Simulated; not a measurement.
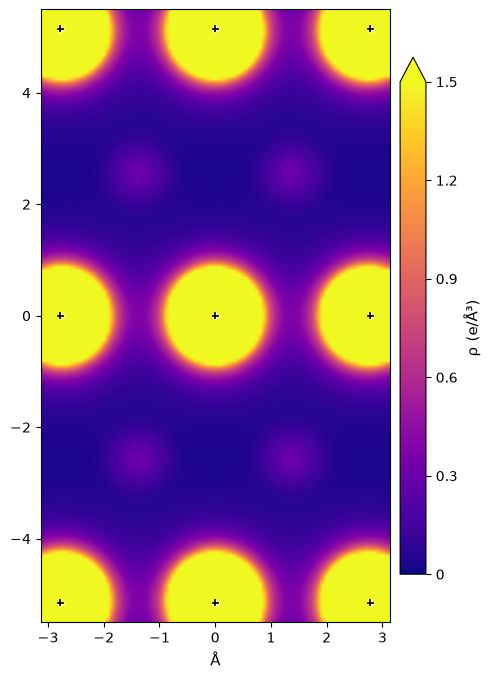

The valence electron density on a plane through atoms (crosses mark nuclei in the plane).

Level of theory: DFT PBEsol, scalar-relativistic, plane waves, PAW.

Candidates:
A. BaAs₂Ru₂, a = 4.14 Å, b = 4.14 Å, c = 12.06 Å, α = 90.00°, β = 90.00°, γ = 90.00°. Space group I4/mmm; a cell that goes back to a database of computed crystals (as listed there, or changed since), not necessarily the ambient phase; computed without spin polarisation.
B. Na₂Au, a = 7.28 Å, b = 7.28 Å, c = 5.56 Å, α = 90.00°, β = 90.00°, γ = 90.00°. Space group I4/mcm.
C. AgClO₄, a = 4.89 Å, b = 4.89 Å, c = 6.85 Å, α = 90.00°, β = 90.00°, γ = 90.00°. Space group I-42m.

Q: Which system is this?

A: Candidate B: Na₂Au on the (11̄0) plane of the conventional cell, which holds Au. Au–Au (2.78 Å): ρ at the midpoint is about 0.38 e/Å³.

Time and hardware: 3 timed runs behind this (PBEsol cell relaxation; inputs of 5 to 6 atoms) needed 2.2 to 3.2 min of wall time each, on 2 threads of Arm Neoverse V1 or Intel Xeon at 2.5 GHz (Skylake/Cascade Lake). The hosts were shared, so the times are rough. The program was a development build.
